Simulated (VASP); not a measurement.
**MoSe2: band-structure run (part 1 of 2)**

System: MoSe2 (6 atoms in the cell).
Method: Kohn-Sham DFT of a periodic cell, SCAN, spin-orbit coupling, VASP PAW PBE potentials, recommended (VASP 6.6.1).

The structure derives from an entry of the Crystallography Open Database. The run did not end well.

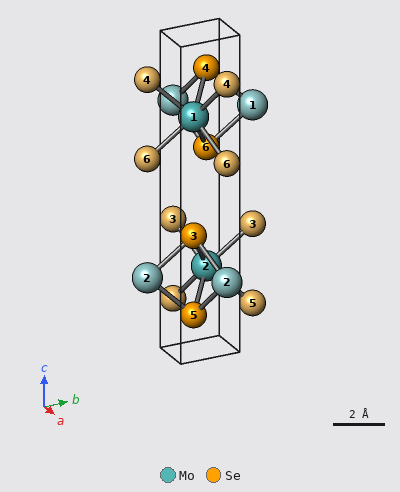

**Figure 1.** The structure (ball-and-stick view of the cell of the calculation, seen slightly off an axis; neighbours outside the cell are drawn fainter; atoms are numbered from 1 in the order of the input). Near neighbours in the crystal (not all of them lie inside the picture): Mo has 6 Se at 2.49 Å; Se has 3 Mo at 2.49 Å.

## INCAR
```
SYSTEM = MoSe2
  PREC = Accurate
  ENCUT = 520
  EDIFF = 1E-6
  ISMEAR = -1
  SIGMA = 0.05
  LREAL = .False.
  LASPH = .True.
  NELM = 60
  ALGO = Normal
  ISIF = 2
  LWAVE = .False.
  LCHARG = .False.
  MAGMOM = 0 0 0 0 0 0 0 0 0 0 0 0 0 0 0 0 0 0
  LORBIT = 11
  LSORBIT = .True.
  GGA_COMPAT = .False.
  LMAXMIX = 4
  METAGGA = SCAN
  LMIXTAU = .True.
```

## KPOINTS
```
Automatic mesh
0
Gamma
  7 7 2
  0 0 0
```

## KPOINTS_OPT
```
path GMKGALHA,LM,KH
15
line-mode
reciprocal
 0.0000000000  0.0000000000  0.0000000000  G
 0.5000000000  0.0000000000  0.0000000000  M

 0.5000000000  0.0000000000  0.0000000000  M
 0.3333333333  0.3333333333  0.0000000000  K

 0.3333333333  0.3333333333  0.0000000000  K
 0.0000000000  0.0000000000  0.0000000000  G

 0.0000000000  0.0000000000  0.0000000000  G
 0.0000000000  0.0000000000  0.5000000000  A

 0.0000000000  0.0000000000  0.5000000000  A
 0.5000000000  0.0000000000  0.5000000000  L

 0.5000000000  0.0000000000  0.5000000000  L
 0.3333333333  0.3333333333  0.5000000000  H

 0.3333333333  0.3333333333  0.5000000000  H
 0.0000000000  0.0000000000  0.5000000000  A

 0.5000000000  0.0000000000  0.5000000000  L
 0.5000000000  0.0000000000  0.0000000000  M

 0.3333333333  0.3333333333  0.0000000000  K
 0.3333333333  0.3333333333  0.5000000000  H
```

## POSCAR
```
MoSe2
1.0
    3.2880000000      0.0000000000      0.0000000000
   -1.6440000000      2.8474915276      0.0000000000
    0.0000000000      0.0000000000     12.9000000000
Mo Se
2 4
Direct
    0.6666666667      0.3333333333      0.7500000000
    0.3333333333      0.6666666667      0.2500000000
    0.6666666667      0.3333333333      0.3750000000
    0.3333333333      0.6666666667      0.8750000000
    0.6666666667      0.3333333333      0.1250000000
    0.3333333333      0.6666666667      0.6250000000
```

Run on 1 thread of Intel Xeon (Granite Rapids), 128 GiB of memory available, shared host.

Launch command:
```bash
cat potpaw_PBE.64/Mo_sv/POTCAR potpaw_PBE.64/Se/POTCAR > POTCAR
mpirun -np 1 vasp_ncl > vasp.out
```

## OSZICAR
```
N       E                     dE             d eps       ncg     rms          rms(c)
DAV:   1     0.366240704311E+03    0.36624E+03   -0.29271E+04  2200   0.161E+03
DAV:   2    -0.139256883657E+03   -0.50550E+03   -0.49316E+03  2438   0.406E+02
DAV:   3    -0.170593470151E+03   -0.31337E+02   -0.30898E+02  2404   0.878E+01
DAV:   4    -0.171531263342E+03   -0.93779E+00   -0.93102E+00  2504   0.137E+01
DAV:   5    -0.171556721388E+03   -0.25458E-01   -0.25411E-01  2532   0.203E+00    0.324E+01
DAV:   6    -0.149605250880E+03    0.21951E+02   -0.17922E+01  2318   0.303E+01    0.731E+00
DAV:   7    -0.155330836066E+03   -0.57256E+01   -0.60829E+00  2200   0.143E+01    0.582E+00
DAV:   8    -0.155344517282E+03   -0.13681E-01   -0.15933E+00  2430   0.824E+00    0.213E+00
DAV:   9    -0.154629388286E+03    0.71513E+00   -0.44693E-01  2212   0.524E+00    0.131E+00
DAV:  10    -0.154781760062E+03   -0.15237E+00   -0.47255E-01  2132   0.695E+00    0.419E-01
DAV:  11    -0.154357925810E+03    0.42383E+00   -0.32223E-01  2086   0.600E+00    0.229E-01
DAV:  12    -0.154102683193E+03    0.25524E+00   -0.14078E-01  2134   0.377E+00    0.201E-01
DAV:  13    -0.154085956159E+03    0.16727E-01   -0.14172E-02  2348   0.125E+00    0.191E-01
DAV:  14    -0.154398417011E+03   -0.31246E+00   -0.42976E-01  2026   0.571E+00    0.437E-01
DAV:  15    -0.154412532295E+03   -0.14115E-01   -0.21517E-02  2414   0.106E+00    0.241E-01
DAV:  16    -0.154383388046E+03    0.29144E-01   -0.36187E-02  2086   0.179E+00    0.231E-01
DAV:  17    -0.154390586992E+03   -0.71989E-02   -0.22110E-03  2298   0.350E-01    0.188E-01
DAV:  18    -0.154416386981E+03   -0.25800E-01   -0.15910E-02  2122   0.113E+00    0.593E-02
DAV:  19    -0.154421188414E+03   -0.48014E-02   -0.18093E-02  2156   0.117E+00    0.947E-02
DAV:  20    -0.154420125020E+03    0.10634E-02   -0.73479E-03  2080   0.779E-01    0.871E-02
DAV:  21    -0.154420403327E+03   -0.27831E-03   -0.31750E-03  2146   0.445E-01    0.568E-02
DAV:  22    -0.154420372389E+03    0.30938E-04   -0.56850E-03  2074   0.644E-01    0.487E-02
DAV:  23    -0.154420393536E+03   -0.21147E-04   -0.15481E-04  2488   0.864E-02    0.451E-02
DAV:  24    -0.154420337116E+03    0.56420E-04   -0.42461E-05  2302   0.581E-02    0.389E-02
DAV:  25    -0.154420306027E+03    0.31089E-04   -0.17655E-04  2104   0.128E-01    0.343E-02
DAV:  26    -0.154420291266E+03    0.14760E-04   -0.84477E-05  2120   0.813E-02    0.288E-02
DAV:  27    -0.154420299999E+03   -0.87326E-05   -0.91014E-06  2058   0.263E-02    0.223E-02
DAV:  28    -0.154420299906E+03    0.92892E-07   -0.12926E-05  2014   0.331E-02    0.117E-02
DAV:  29    -0.154420295314E+03    0.45922E-05   -0.63486E-06  1920   0.270E-02    0.678E-03
DAV:  30    -0.154420292271E+03    0.30428E-05   -0.58389E-06  1816   0.239E-02    0.603E-03
DAV:  31    -0.154420289470E+03    0.28008E-05   -0.95118E-07  1472   0.104E-02    0.437E-03
DAV:  32    -0.154420288363E+03    0.11070E-05   -0.19325E-07  1180   0.416E-03    0.300E-03
DAV:  33    -0.154420287031E+03    0.13320E-05   -0.44146E-07  1172   0.606E-03    0.817E-04
DAV:  34    -0.154420286764E+03    0.26724E-06   -0.10051E-07  1172   0.276E-03
   1 F= -.15442029E+03 E0= -.15442029E+03  d E =-.132318E-05  mag=     0.0000    -0.0000    -0.0000
       N       E                     dE             ncg
DAV:   1    -0.196096976490E+03   -0.14487E+05     2208
DAV:   2    -0.853656936001E+04   -0.83405E+04     2440
DAV:   3    -0.905725739319E+04   -0.52069E+03     2482
DAV:   4    -0.907280293224E+04   -0.15546E+02     2426
DAV:   5    -0.907331294024E+04   -0.51001E+00     2664
DAV:   6    -0.907332375841E+04   -0.10818E-01     2470
DAV:   7    -0.907332401367E+04   -0.25526E-03     2550
DAV:   8    -0.907332401898E+04   -0.53115E-05     1990
DAV:   9    -0.907332401917E+04   -0.19579E-06     1598
       N       E                     dE             ncg
DAV:   1    -0.105079476195E+04   -0.32946E+05     2336
DAV:   2    -0.874328778740E+04   -0.76925E+04     2324
DAV:   3    -0.922248331125E+04   -0.47920E+03     2488
DAV:   4    -0.923601006606E+04   -0.13527E+02     2424
DAV:   5    -0.923634331936E+04   -0.33325E+00     2572
DAV:   6    -0.923635091681E+04   -0.75975E-02     2466
DAV:   7    -0.923635106984E+04   -0.15302E-03     2446
DAV:   8    -0.923635107450E+04   -0.46630E-05     1828
DAV:   9    -0.923635107479E+04   -0.28883E-06     1598
       N       E                     dE             ncg
DAV:   1     0.316580783661E+02   -0.10830E+05     2152
```

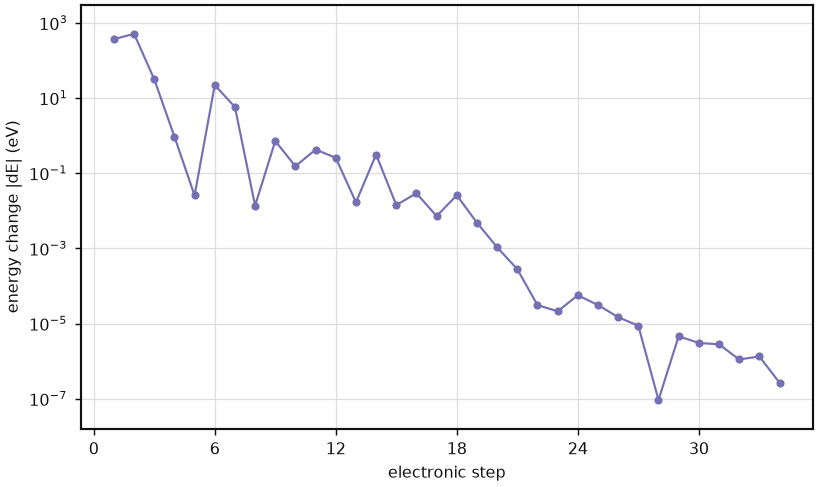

**Figure 2.** Convergence of the self-consistent field: energy change |dE| against the electronic step. It takes 34 electronic steps. The density is held fixed in the first few steps, and dE rises again when its update begins.

## Parts of OUTCAR
```
SYSTEM = MoSe2
   PREC = Accurate
   ENCUT = 520
   EDIFF = 1E-6
   ISMEAR = -1
   LREAL = .False.
   LASPH = .True.
   NELM = 60
   ISIF = 2
   LORBIT = 11
   LSORBIT = .True.
   METAGGA = SCAN

 ion  position               nearest neighbor table
   1  0.667  0.333  0.750-   4 2.49   6 2.49   4 2.49   6 2.49   4 2.49   6 2.49
   2  0.333  0.667  0.250-   3 2.49   5 2.49   3 2.49   5 2.49   3 2.49   5 2.49
   3  0.667  0.333  0.375-   2 2.49   2 2.49   2 2.49
   4  0.333  0.667  0.875-   1 2.49   1 2.49   1 2.49
   5  0.667  0.333  0.125-   2 2.49   2 2.49   2 2.49
   6  0.333  0.667  0.625-   1 2.49   1 2.49   1 2.49

  LATTYP: Found a hexagonal cell.
 ALAT       =     3.2880000000
 C/A-ratio  =     3.9233576642

  Lattice vectors:

 A1 = (   3.2880000000,   0.0000000000,   0.0000000000)
 A2 = (  -1.6440000000,   2.8474915276,   0.0000000000)
 A3 = (   0.0000000000,   0.0000000000,  12.9000000000)

Analysis of symmetry for initial positions (statically):
=====================================================================
 Subroutine PRICEL returns:
 Original cell was already a primitive cell.

 Routine SETGRP: Setting up the symmetry group for a
 hexagonal supercell.

 Subroutine GETGRP returns: Found 24 space group operations
 (whereof 12 operations were pure point group operations)
 out of a pool of 24 trial point group operations.

The static configuration has the point symmetry D_3d.
 The point group associated with its full space group is D_6h.

Analysis of symmetry for dynamics (positions and initial velocities):
=====================================================================
 Subroutine PRICEL returns:
 Original cell was already a primitive cell.

 Routine SETGRP: Setting up the symmetry group for a
 hexagonal supercell.

 Subroutine GETGRP returns: Found 24 space group operations
 (whereof 12 operations were pure point group operations)
 out of a pool of 24 trial point group operations.

The dynamic configuration has the point symmetry D_3d.
 The point group associated with its full space group is D_6h.

Analysis of structural, dynamic, and magnetic symmetry:
=====================================================================
 Subroutine PRICEL returns:
 Original cell was already a primitive cell.

 Routine SETGRP: Setting up the symmetry group for a
 hexagonal supercell.

 Subroutine GETGRP returns: Found 24 space group operations
 (whereof 12 operations were pure point group operations)
 out of a pool of 24 trial point group operations.

The overall configuration has the point symmetry D_3d.
 The point group associated with its full space group is D_6h.

 Subroutine INISYM returns: Found 24 space group operations
 (whereof 12 operations are pure point group operations),
 and found     1 'primitive' translations

----------------------------------------------------------------------------------------

                                     Primitive cell

  volume of cell :     120.7769

  direct lattice vectors                    reciprocal lattice vectors
     3.288000000  0.000000000  0.000000000     0.304136253  0.175593148  0.000000000
    -1.644000000  2.847491528  0.000000000     0.000000000  0.351186295  0.000000000
     0.000000000  0.000000000 12.900000000     0.000000000  0.000000000  0.077519380

  length of vectors
     3.288000000  3.288000000 12.900000000     0.351186295  0.351186295  0.077519380

  position of ions in fractional coordinates (direct lattice)
     0.666666667  0.333333333  0.750000000
     0.333333333  0.666666667  0.250000000
     0.666666667  0.333333333  0.375000000
     0.333333333  0.666666667  0.875000000
     0.666666667  0.333333333  0.125000000
     0.333333333  0.666666667  0.625000000

  ion indices of the primitive-cell ions
   primitive index   ion index
                 1           1
                 2           2
                 3           3
                 4           4
                 5           5
                 6           6

----------------------------------------------------------------------------------------

 KPOINTS: Automatic mesh

Automatic generation of k-mesh.
 Grid dimensions read from file:
 generate k-points for:    7    7    2

 Generating k-lattice:

  Cartesian coordinates                     Fractional coordinates (reciprocal lattice)
     0.043448036  0.025084735  0.000000000     0.142857143  0.000000000  0.000000000
     0.000000000  0.050169471  0.000000000     0.000000000  0.142857143  0.000000000
     0.000000000  0.000000000  0.038759690     0.000000000  0.000000000  0.500000000

  Length of vectors
     0.050169471  0.050169471  0.038759690

  Shift w.r.t. Gamma in fractional coordinates (k-lattice)
     0.000000000  0.000000000  0.000000000

 Subroutine IBZKPT returns following result:
 ===========================================

 Found     16 irreducible k-points:

 Following reciprocal coordinates:
            Coordinates               Weight
  0.000000  0.000000  0.000000      1.000000
  0.142857  0.000000  0.000000      6.000000
  0.285714 -0.000000  0.000000      6.000000
  0.428571  0.000000  0.000000      6.000000
  0.142857  0.142857  0.000000      6.000000
  0.285714  0.142857  0.000000     12.000000
  0.428571  0.142857  0.000000      6.000000
  0.285714  0.285714  0.000000      6.000000
  0.000000  0.000000  0.500000      1.000000
  0.142857  0.000000  0.500000      6.000000
  0.285714 -0.000000  0.500000      6.000000
  0.428571  0.000000  0.500000      6.000000
  0.142857  0.142857  0.500000      6.000000
  0.285714  0.142857  0.500000     12.000000
  0.428571  0.142857  0.500000      6.000000
  0.285714  0.285714  0.500000      6.000000
   k-points           NKPTS =     16   k-points in BZ     NKDIM =     16   number of bands    NBANDS=     62
   number of dos      NEDOS =    301   number of ions     NIONS =      6
   total plane-waves  NPLWV =  55296
   dimension x,y,z NGX =    24 NGY =   24 NGZ =   96
   dimension x,y,z NGXF=    48 NGYF=   48 NGZF=  192
   ions per type =               2   4
   NGX,Y,Z   is equivalent  to a cutoff of  12.13, 12.13, 12.37 a.u.
   NGXF,Y,Z  is equivalent  to a cutoff of  24.27, 24.27, 24.74 a.u.
 SYSTEM =  MoSe2
   PREC   = accura    normal or accurate (medium, high low for compatibility)
   ISTART =      0    job   : 0-new  1-cont  2-samecut
   ICHARG =      2    charge: 1-file 2-atom 10-const
   ISPIN  =      1    spin polarized calculation?
   LNONCOLLINEAR =      T non collinear calculations
   LSORBIT =      T    spin-orbit coupling
   LASPH  =      T    aspherical Exc in radial PAW
   ENCUT  =  520.0 eV  38.22 Ry    6.18 a.u.   6.11  6.11 23.99*2*pi/ulx,y,z
   NELM   =     60;   NELMIN=  2; NELMDL= -5     # of ELM steps
   EDIFF  = 0.1E-05   stopping-criterion for ELM
   LREAL  =      F    real-space projection
   EDIFFG = 0.1E-04   stopping-criterion for IOM
   NSW    =      0    number of steps for IOM
   IBRION =     -1    ionic relax: 0-MD 1-quasi-New 2-CG
   NFREE  =      0    steps in history (QN), initial steepest desc. (CG)
   ISIF   =      2    stress and relaxation
   ISYM   =      2    0-nonsym 1-usesym 2-fastsym
   POTIM  = 0.5000    time-step for ionic-motion
   TEBEG  =    0.0;   TEEND  =   0.0 temperature during run
   PSTRESS=    0.0 pullay stress
   NELECT =      52.0000    total number of electrons
   NUPDOWN=      -1.0000    fix difference up-down
   EMIN   =  10.00;   EMAX   =-10.00  energy-range for DOS
   EFERMI =   0.00;   METHOD = LEGACY
   ISMEAR =    -1;   SIGMA  =   0.05  broadening in eV -4-tet -1-fermi 0-gaus
   EFERMI_NEDOS =   21; number of points for ismear=-14 and -15
   IALGO  =     38    algorithm
   IMIX   =      4    mixing-type and parameters
     AMIX     =   0.40;   BMIX     =  1.00
     AMIX_MAG =   1.60;   BMIX_MAG =  1.00
  volume/ion in A,a.u.               =      20.13       135.84
  Fermi-wavevector in a.u.,A,eV,Ry     =   1.236179  2.336039 20.791580  1.528138
  Thomas-Fermi vector in A             =   2.370798
   LORBIT       =     11    0 simple, 1 ext, 2 COOP (PROOUT), +10 PAW based schemes
   METAGGA = SCAN    functional components
   LHFCALC =     F    Hartree Fock is set to
   AEXX    =    0.0000 exact exchange contribution
   IVDW    =     0    specifies the selected vdW correction
   LEPSILON=     F    determine dielectric tensor
   LRPA    =     F    only Hartree local field effects (RPA)
  energy-cutoff  :      520.00
  volume of cell :      120.78
 maximum number of plane-waves:      6564
   NGX = 13   NGY = 13   NGZ = 47

 number of electron      52.0000001 magnetization       0.0000000      0.0000000      0.0000000

 number of electron      52.0000002 magnetization      -0.0000000      0.0000000      0.0000000

 number of electron      52.0000002 magnetization       0.0000000     -0.0000000     -0.0000000

 Free energy of the ion-electron system (eV)
  ---------------------------------------------------
  ext. energy  EPLUGINS =         0.00000000
  ---------------------------------------------------
  free energy    TOTEN  =      -154.42028676 eV

  energy without entropy =     -154.42028544  energy(sigma->0) =     -154.42028610

 E-fermi :   6.8918     XC(G=0): -11.3086     alpha+bet :-12.2851

 val. band max:        6.3961019486   @ k =   0.0000   0.0000   0.0000
 cond. band min:       7.5508931868   @ k =   0.2857   0.1429   0.0000
 fundamental gap:      1.1547912382
 Fermi energy:         6.8917991075
```

The SCAN band structure with spin-orbit coupling behind this (6 atoms in its input) was stopped at its time limit on one MPI rank of Intel Xeon 6975P-C (Granite Rapids).
